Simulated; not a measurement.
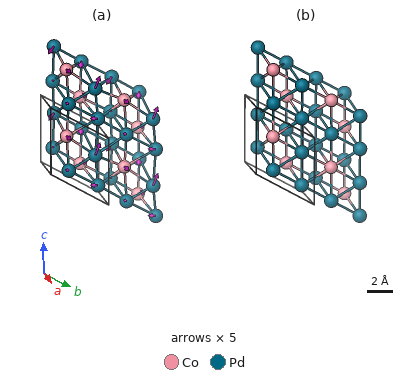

The structure of a crystal of CoPd3 (set up in P1) (coarse preliminary run) before (left) and after (right) a relaxation, at one scale. The purple arrows give the displacements (the part carried along by the change of the cell is left out), magnified 5 times.

The picture is a ball-and-stick view of the cell of the calculation, repeated 1 × 2 × 2 with one cell outlined, seen slightly off an axis.

The calculation used DFT PBE, scalar-relativistic, plane waves, PAW. Set-up: plane-wave cutoff 420 eV; k-point mesh 6 × 6 × 6; occupations gaussian; smearing width 0.2 eV; collinear spin; cell and atoms relaxed; force threshold 0.025 eV/Å; at most 60 steps.

> Describe what moved and what it gained.

The run was cut off at its time limit before the relaxation converged, so the last structure is only a point on the way. A Pd atom moves most relative to the cell: 0.23 Å along [−1 1 2]. By element the largest moves are Pd 0.23 Å, Co 0.15 Å. The volume changes by +2.3 %, with a 4.432 → 4.489 Å (+1.3 %), b 5.534 → 5.532 Å (0.0 %), c 5.494 → 5.519 Å (+0.5 %), α 120.3° → 119.9°, β 90.7° → 89.8°, γ 92.5° → 90.9°. Among the contacts that change: Co–Pd 2.492 → 2.766 Å, Co–Pd 2.429 → 2.701 Å, Pd–Pd 3.030 → 2.767 Å, Co–Pd 3.022 → 2.766 Å. Within 0.06 Å the space group is P1 at the start and C2/m at the end; at a tighter tolerance it can be lower. The energy falls by 0.866 eV per cell of the calculation in 2 geometry steps. Largest force component: 2.6 eV/Å at the start, 0.028 eV/Å at the end. The pressure goes from 5.35 to −3.38 GPa. The run took 9.4 min on 4 threads of Arm Neoverse V1, on a shared host, peak memory 1.8 GiB.
